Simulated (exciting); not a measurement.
## P: 7 runs along one coordinate

System: P (R-3m, 2 atoms in the cell).
Method: Kohn-Sham DFT of a periodic cell, PBE, all-electron LAPW+lo, shipped species files, no spin polarisation (exciting sodium).

The 7 runs differ only in the geometry, by an even scaling of the cell at fixed fractional positions. The structure derives from a Materials Project entry.

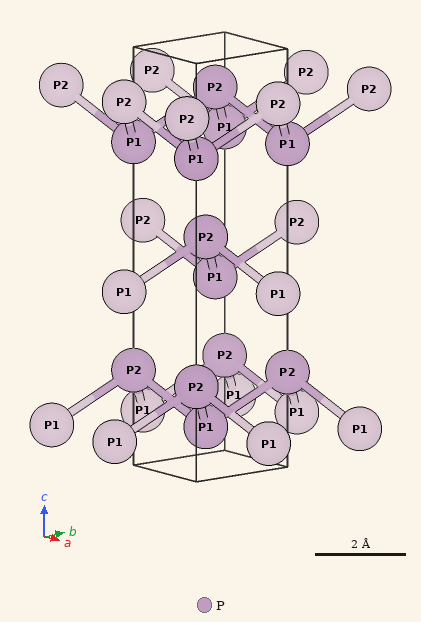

Figure 1. The structure of run 4 (ball-and-stick view of the cell 3 times as large as that of the calculation, set on its symmetry axes, seen slightly off an axis; neighbours outside the cell are drawn fainter; atoms are numbered from 1 in the order of the input).

### Input of run 4
```
<input>
  <title>P</title>
  <structure speciespath="./" tshift="false">
    <crystal scale="1">
      <basevect>3.261147952791 1.882824648476 5.914238080584</basevect>
      <basevect>-3.261147952791 1.882824648476 5.914238080584</basevect>
      <basevect>0.000000000000 -3.765649296763 5.914238080584</basevect>
    </crystal>
    <species speciesfile="P.xml" rmt="2">
      <atom coord="0.772919750000 0.772919750000 0.772919750000"/>
      <atom coord="0.227080250000 0.227080250000 0.227080250000"/>
    </species>
  </structure>
  <groundstate do="fromscratch" ngridk="9 9 9" rgkmax="7.5" gmaxvr="14" lmaxapw="10" lmaxmat="10" lmaxvr="8" xctype="GGA_PBE" stype="Fermi Dirac" swidth="0.00183747" nempty="10" ValenceRelativity="iora*" epsengy="1e-05" epspot="1e-05" maxscl="60" tforce="true" outputlevel="normal"/>
</input>
```

Command:
```bash
OMP_NUM_THREADS=1 exciting_smp
```

Run 3 has the same physical settings and fractional positions; its lattice vectors (Å) are:
```
   1.714143    0.989661    3.108675
  -1.714143    0.989661    3.108675
   0.000000   -1.979322    3.108675
```

### Results, with one run withheld

| run | volume per atom (Å³) | free energy per atom, from the lowest run given (meV) |
| --- | --- | --- |
| 1 | 15.175 | 30.84 |
| 2 | 15.498 | 16.82 |
| 3 | 15.821 | ? |
| 4 | 16.144 | 1.88 |
| 5 | 16.467 | 0.00 |
| 6 | 16.789 | 1.53 |
| 7 | 17.112 | 6.23 |

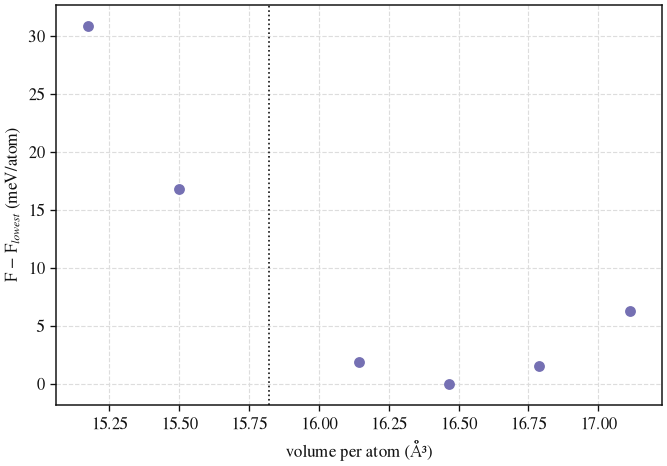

Figure 2. Free energy per atom of the runs given; the dotted line marks run 3.

What should run 3 give?

A cubic polynomial in V^(−2/3) (the Birch–Murnaghan form), fitted to the 6 runs given, misses them by at most 0.06 meV per atom. With x = V^(−2/3) − 0.15636 Å⁻², it reads F = 1.5068 + 1566.2 x + 4.0948e+05 x² − 5.777e+05 x³ (meV per atom). At run 3 it gives 7.32 meV per atom, and the run itself gives 7.33. The fit has its minimum at 16.474 Å³ per atom, where V d²F/dV² gives 85.1 GPa. Cell shape and fractional positions are held, so this is the stiffness under even scaling; the relaxed bulk modulus wasn't computed.

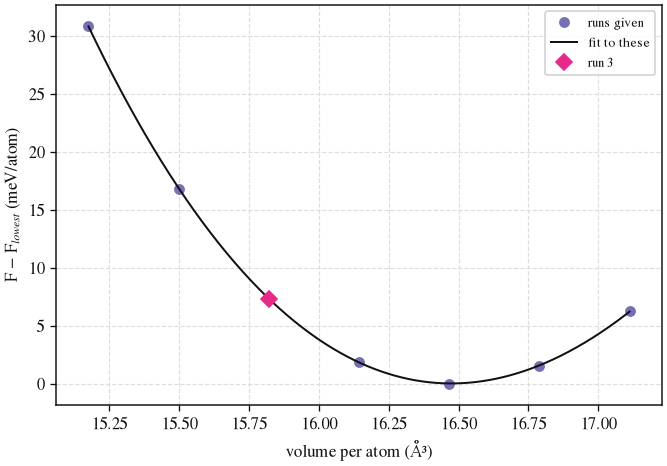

Figure 3. The fit and the withheld run.

### Some lines of the output (run 3)
```
[...]
 DOS at Fermi energy (states/Ha/cell)       :         7.00916515
 Absolute change in total energy   (target) :  0.313206E-03  ( 0.100000E-04)
 Total energy                               :      -684.19456140
 Fermi energy                               :         0.33829493
 DOS at Fermi energy (states/Ha/cell)       :         7.00890601
 Absolute change in total energy   (target) :  0.546012E-04  ( 0.100000E-04)
 Total energy                               :      -684.19457015
 Fermi energy                               :         0.33829489
 DOS at Fermi energy (states/Ha/cell)       :         7.00892879
 Absolute change in total energy   (target) :  0.874463E-05  ( 0.100000E-04)
 Total energy                               :      -684.19457019
 DOS at Fermi energy (states/Ha/cell)       :         7.00892874
 Absolute change in total energy   (target) :  0.453853E-07  ( 0.100000E-04)
 DOS at Fermi energy (states/Ha/cell)       :         7.00892875
```

Wall times with 2 atoms in the input: PBE equation of state (6 runs), 44 to 53 s each; PBE single point, 51 s. They ran on one thread of Arm Neoverse V2. The times give a sense of scale, and aren't a controlled comparison. The hosts were shared with other jobs, which can slow a run.
